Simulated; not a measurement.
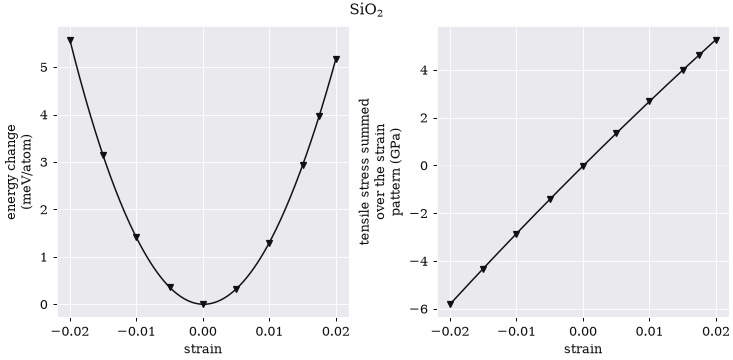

Plotted: energy change and tensile stress summed over the strain pattern against strain for SiO₂, space group I-42d (No. 122).

The given structure:
```yaml
crystal:
  lattice:
    - [-2.51337, 2.51337, 3.68939]
    - [2.51337, -2.51337, 3.68939]
    - [2.51337, 2.51337, -3.68939]
  atoms:
    - { symbol: Si, position: [0.00000, 0.00000, 0.00000] }
    - { symbol: Si, position: [0.75000, 0.25000, 0.50000] }
    - { symbol: O, position: [0.96701, 0.62500, 0.84201] }
    - { symbol: O, position: [0.37500, 0.21701, 0.34201] }
    - { symbol: O, position: [0.78299, 0.12500, 0.15799] }
    - { symbol: O, position: [0.87500, 0.03299, 0.65799] }
```

Computed with an electronic-structure code: homogeneous strain of a crystal along one Voigt pattern with engineering shear, fractional coordinates fixed, by plane-wave density functional theory with PAW datasets, free energies less that of the undisturbed cell; scalar-relativistic. Level: PBE, no spin polarisation.

wave cutoff 420 eV; k mesh 6×6×6; occupations Gaussian; smearing width 0.05 eV; k shift (0, 0, 0) (mesh steps); start relaxed; strain pattern (1, 0, 0, 0, 0, 0) (xx yy zz yz xz xy with engineering shear).

Is the starting structure at a minimum along this coordinate?

Answer. Yes: the energy rises on both sides of the starting structure, which is therefore a minimum along this path.

What does the tensile stress summed over the strain pattern do across the range?

Answer. It rises from −5.8 GPa at strain −0.0200 to 5.3 GPa at 0.0200, and changes sign near 0.0001.

Time and hardware: 10 of the runs behind this (PBE single point; inputs of 6 atoms) needed 4.7 to 10 s of wall time each (median 7.1 s), on one thread of Arm Neoverse V2. Launch command: `dft run input.yaml --threads 1 --pin off --max-ram 2560MiB --backend cpu --events-out ev --progress --plain --runs-dir out`. The hosts were shared with other jobs. The program was a development build.
